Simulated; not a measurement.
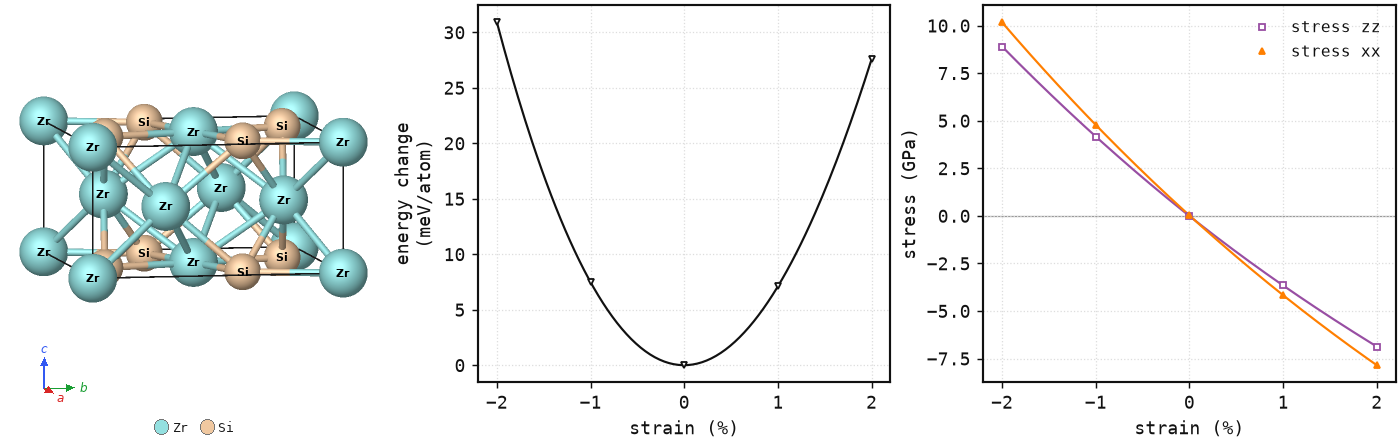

Figure. Energy change, stress zz and stress xx against strain for Zr₃Si₂, space group P4/mbm (No. 127). The cell is drawn beside the plot.

The stress yy equals the stress xx.

The energy rises on both sides of the starting structure, which is therefore a minimum along this path. The energy change is 30.90 meV/atom at strain −2 % and 27.58 meV/atom at 2 %; the lowest computed point is at strain 0 % (0.00 meV/atom). The stress zz falls from 8.90 GPa at strain −2 % to −6.87 GPa at 2 %, and changes sign near 0 %. The stress xx falls from 10.17 GPa at strain −2 % to −7.85 GPa at 2 %, and changes sign near 0 %. The solid is metallic at every point.

Computed with an electronic-structure code: energy, stress and cell of a relaxed crystal along a series of strains, atoms and what the cell freedom names relaxed within the symmetry; stress is positive in compression; plane waves with PAW datasets, Γ-centred k mesh; energies extrapolated to zero smearing. Level: PBEsol, no spin polarisation.

wave cutoff 420 eV; k mesh 6×6×10; occupations Gaussian; smearing width 0.1 eV; strain kind isotropic; cell freedom cell held, all vectors scaled.

Cell as given: a = 7.066 Å, b = 7.066 Å, c = 3.644 Å, α = 90.00°, β = 90.00°, γ = 90.00°; 10 atoms.

Wall times with 10 atoms in the input: PBEsol single point, 36 s; PBEsol relaxation (4 runs), 2.8 to 4 min each. They ran on 2 threads of AMD EPYC (Zen 3). The times give a sense of scale, and aren't a controlled comparison. The hosts were shared with other jobs. The program was a development build.
